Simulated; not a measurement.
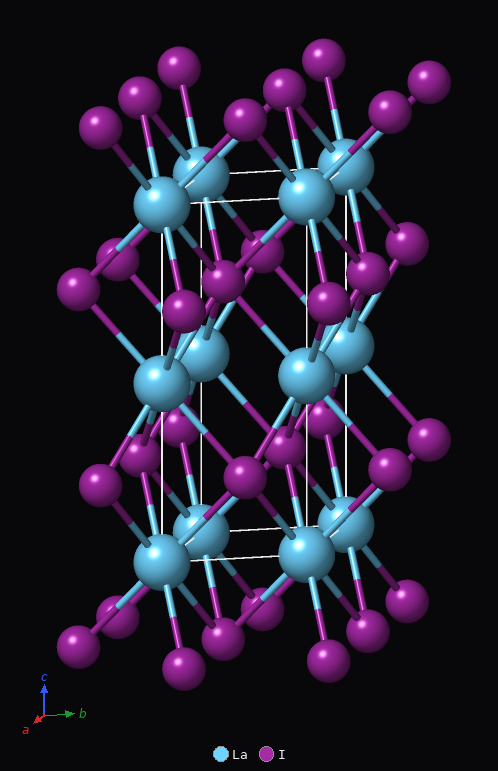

An orthographic ball-and-stick view of the structure, slightly off an axis. The wireframe shows the conventional unit cell. A few atoms beyond the faces are included. Cell: a = 3.98 Å, b = 3.98 Å, c = 9.71 Å, α = 90.00°, β = 90.00°, γ = 120.00°.

The structure was taken from a structure as deposited in the Crystallography Open Database. Earlier steps of the study, as a rule a relaxation of our own, may have changed the cell and positions, so they can lie some per cent off the listed ones. It was run through an electronic-structure code as a DFT input.

Caption:

The compound is LaI. Its lattice is primitive hexagonal, its space group P6_3/mmc (No. 194). The structure is of the kind named nickel arsenide (NiAs) type. Content of the cell: 2 La, 2 I (Z = 2). The neighbours of La are six I at about 3.3 Å. Each I atom has six La in a distorted trigonal prismatic arrangement at about 3.3 Å around it. The bonds build a three-dimensional framework.

Calculation details: DFT PBE, scalar-relativistic, plane waves, PAW; a cutoff energy of 420 eV, k-grid 10×10×4, Gaussian smearing of 0.05 eV, no spin polarisation.

What is the band gap, if any?

No gap: in this calculation bands cross the Fermi level.

How are the electrons shared out in a Bader analysis?

La +0.85 e; I -0.85 e.

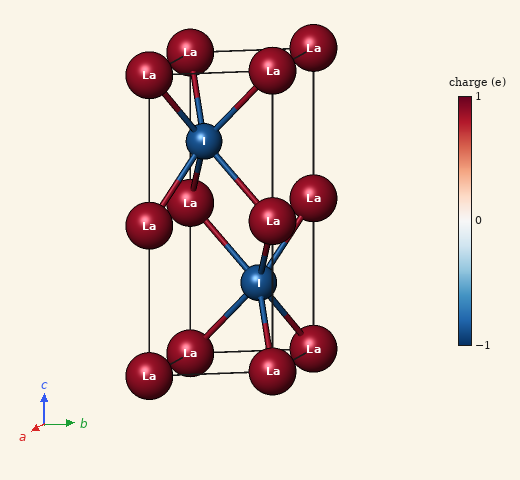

The atoms coloured by those charges. The run's cell of 4 atoms is drawn.

Has the structure come to rest?

Yes. All forces vanish to within 0.01 eV/Å. The pressure is 0.0 GPa, close to zero.

Cost: the PBE single point behind this (4 atoms in its input) needed 31 s of wall time on 2 threads of Arm Neoverse V2, with a peak memory of 0.71 GiB. The command was `dft run input.yaml --threads 2 --pin off --max-ram 2662MiB --backend cpu --events-out ev --progress --plain --runs-dir out`. The host was shared, and the program was a development build.
